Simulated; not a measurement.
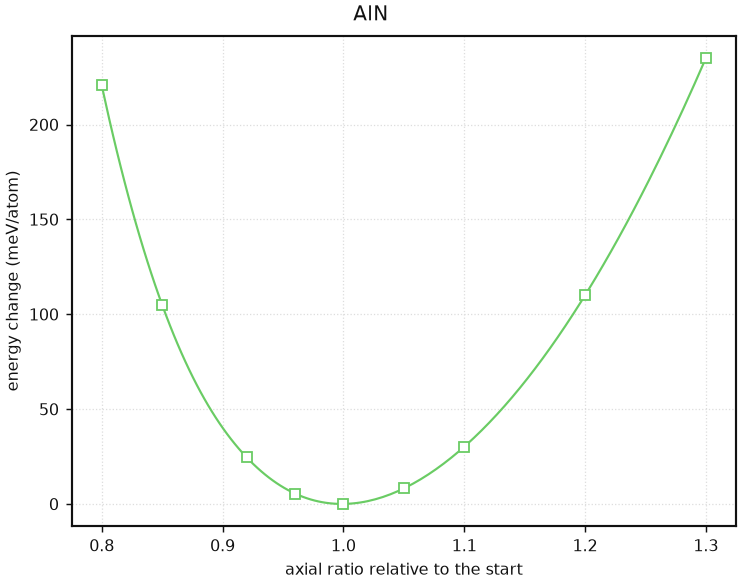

The plot gives the computed energy change against relative axial ratio for AlN, space group P6_3/mmc (No. 194).

Structure:
```
CELL_PARAMETERS angstrom
3.31212 0.00000 0.00000
-1.65606 2.86838 0.00000
0.00000 0.00000 4.18756
ATOMIC_POSITIONS crystal
Al 0.33333 0.66667 0.75000
Al 0.66667 0.33333 0.25000
N 0.33333 0.66667 0.25000
N 0.66667 0.33333 0.75000
```

Computed with an electronic-structure code: deformation of a crystal at fixed volume, lengths along the axis scaled against those across it, fractional coordinates fixed, by plane-wave density functional theory with PAW datasets, free energies less that of the undisturbed cell, pressure positive in compression; scalar-relativistic. Level: LDA, no spin polarisation.

| setting | value |
| --- | --- |
| wave cutoff | 420 eV |
| k mesh | 9×9×6 |
| occupations | Gaussian |
| smearing width | 0.05 eV |
| k shift | (0, 0, 0) (mesh steps) |
| start | as given |
| path | axial |
| axis direction | (0, 0, 1) (Cartesian unit vector) |

From this curve and the settings, what does the calculation give for the pressure and gap on the k mesh at the same points?

The pressure goes from 5.0 GPa at relative axial ratio 0.80 to 19.8 GPa at 1.30, not monotonically, with a low of −9.2 GPa at 0.96, and changes sign near 0.83 and 1.13. The gap on the k mesh stays open and runs from 3.155 eV at relative axial ratio 0.80 to 3.155 eV at 1.30, with its largest value, 3.583 eV, at 0.85, with its least value, 3.041 eV, at 1.20.

| axial ratio relative to the start | pressure (GPa) | gap on the k mesh (eV) |
| --- | --- | --- |
| 0.80 | 5.0 | 3.155 |
| 0.85 | −3.1 | 3.583 |
| 0.92 | −8.5 | 3.526 |
| 0.96 | −9.2 | 3.394 |
| 1.00 | −8.7 | 3.276 |
| 1.05 | −6.5 | 3.157 |
| 1.10 | −3.1 | 3.077 |
| 1.20 | 6.9 | 3.041 |
| 1.30 | 19.8 | 3.155 |

Keep in mind: odd k mesh can miss points on the zone edge; reference crystal is not relaxed; the atomic fractions, and in a volume scan the shape, are frozen while scaling, which makes layered, chain and framework solids too stiff.

Timing: 9 of the runs behind this (LDA single point; inputs of 4 atoms) needed 1.4 to 2.3 s of wall time each (median 1.5 s), on one thread (processor not recorded). The program was a development build.
